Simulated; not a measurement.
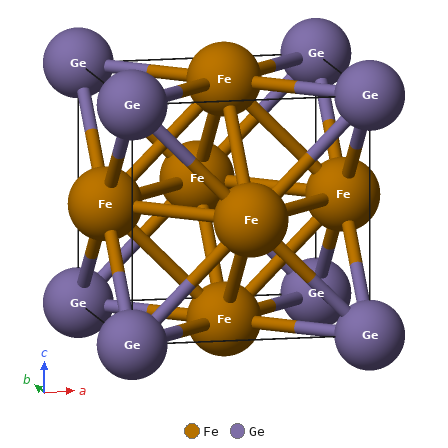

System: Fe₃Ge, space group Pm-3m (No. 221). The picture shows the conventional cell.

The given structure:
```
CELL_PARAMETERS angstrom
3.66267 0.00000 0.00000
0.00000 3.66267 0.00000
0.00000 0.00000 3.66267
ATOMIC_POSITIONS crystal
Fe 0.00000 0.50000 0.50000
Fe 0.50000 0.50000 0.00000
Fe 0.50000 0.00000 0.50000
Ge 0.00000 0.00000 0.00000
```

One of the inputs:
```
crystal:
  lattice:
    - [3.6989337852, 0.0, 0.0]
    - [0.0, 3.6989337852, 0.0]
    - [0.0, 0.0, 3.6989337852]
  atoms:
    - { symbol: Fe, position: [0.0, 0.5, 0.5], spin: 3.0 }
    - { symbol: Fe, position: [0.5, 0.5, 0.0], spin: 3.0 }
    - { symbol: Fe, position: [0.5, 0.0, 0.5], spin: 3.0 }
    - { symbol: Ge, position: [0.0, 0.0, 0.0], spin: -0.15 }
basis:
  ecutwfc: 500
kpoints:
  mp_grid: { grid: [12, 12, 12] }
hamiltonian:
  xc: r2scan
scf:
  occupations: { method: gaussian, width: 0.1 }
output:
  forces: true
  stress: true
  eigenvalues: true
  populations: true
magnetization:
  spin_polarized: true
```

Command:
```bash
dft run input.yaml --threads 1 --pin off --max-ram 2560MiB --backend cpu --events-out ev --progress --plain --runs-dir out
```

How it was computed, with an electronic-structure code: third-order Birch-Murnaghan fit to density functional energies at scaled volumes of the given relaxed cell, shape and atoms relaxed at each volume (as far as symmetry leaves them free); energies count from the fitted minimum; plane waves with PAW datasets, Γ-centred k mesh. Level: r2SCAN, collinear spin. The state reached is ferromagnetic.

- wave cutoff: 500 eV
- k mesh: 12×12×12
- occupations: Gaussian
- smearing width: 0.1 eV

Describe the result: the energy above the minimum and pressure against volume. The volume takes the values 11.547, 11.915, 12.284, 12.652, 13.021 Å³/atom.

A third-order Birch–Murnaghan fit gives V0 = 12.28 Å³/atom, B0 = 162 GPa and B′ = 5.9. The energy above the minimum is 25.7 meV/atom at volume 11.547 Å³/atom and 19.6 meV/atom at 13.021 Å³/atom; the lowest computed point is at volume 12.284 Å³/atom (−0.1 meV/atom), and no other minimum shows. The pressure falls from 11.74 GPa at volume 11.547 Å³/atom to −8.08 GPa at 13.021 Å³/atom, and changes sign near 12.28 Å³/atom. The solid is metallic at every point.

```json
{"volume (Å³/atom)": "11.547", "energy above the minimum (meV/atom)": "25.7", "pressure (GPa)": "11.74"}
{"volume (Å³/atom)": "11.915", "energy above the minimum (meV/atom)": "6.0", "pressure (GPa)": "5.42"}
{"volume (Å³/atom)": "12.284", "energy above the minimum (meV/atom)": "-0.1", "pressure (GPa)": "0.00"}
{"volume (Å³/atom)": "12.652", "energy above the minimum (meV/atom)": "5.3", "pressure (GPa)": "-4.42"}
{"volume (Å³/atom)": "13.021", "energy above the minimum (meV/atom)": "19.6", "pressure (GPa)": "-8.08"}
```

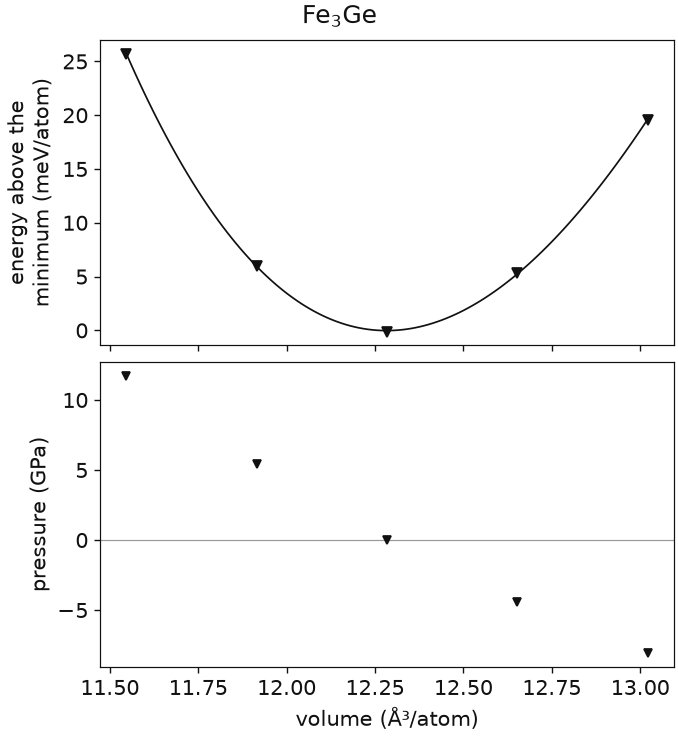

Limits of the calculation: state may not be the lowest.

Wall time of the runs with 4 atoms in the input, where recorded: r2SCAN single point (4 runs), 84 to 92 s each; r2SCAN cell relaxation, 3.6 min. They ran on one thread of Arm Neoverse V2. Each time covers all that its run computed. The hosts were shared with other jobs. The program was a development build.
